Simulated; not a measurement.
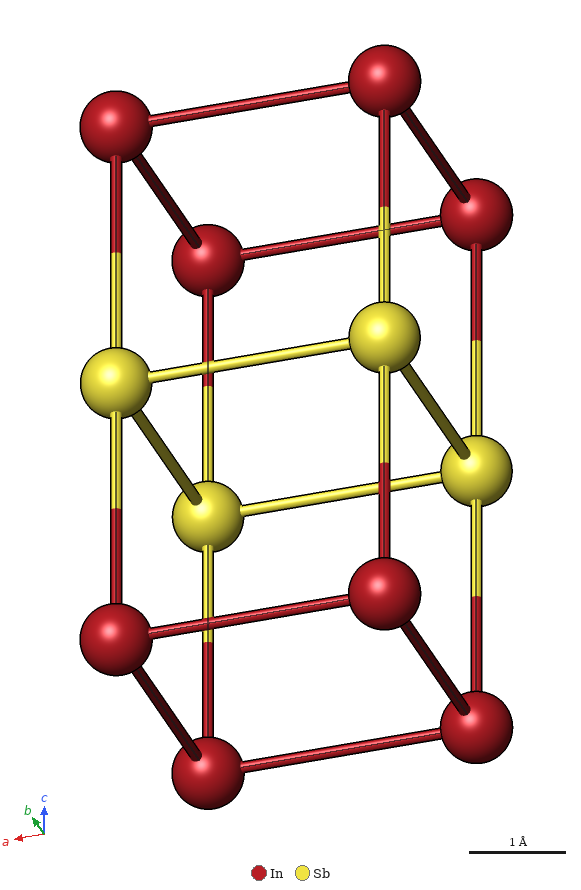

Ball-and-stick drawing of the structure, looking from a general direction. The frame is the conventional unit cell; atoms at its boundary are shown with their periodic copies. Cell: a = 2.987 Å, b = 2.987 Å, c = 6.220 Å, α = 90.00°, β = 90.00°, γ = 90.00°.

Describe this structure.

The compound is InSb. It belongs to space group P4/mmm (No. 123) and has a primitive tetragonal lattice. In the cell are 1 In, 1 Sb, which makes 1 formula unit. With all contacts inside bonding distance counted, the coordination numbers are In 6 and Sb 6.

It goes back to a structure listed in the Materials Project. The cell was then strained or its atoms displaced on purpose. The program was used for an electronic-structure calculation on it.

The r2SCAN single point behind this (2 atoms in its input) took 39 s on one thread (processor not recorded). The program was a development build.
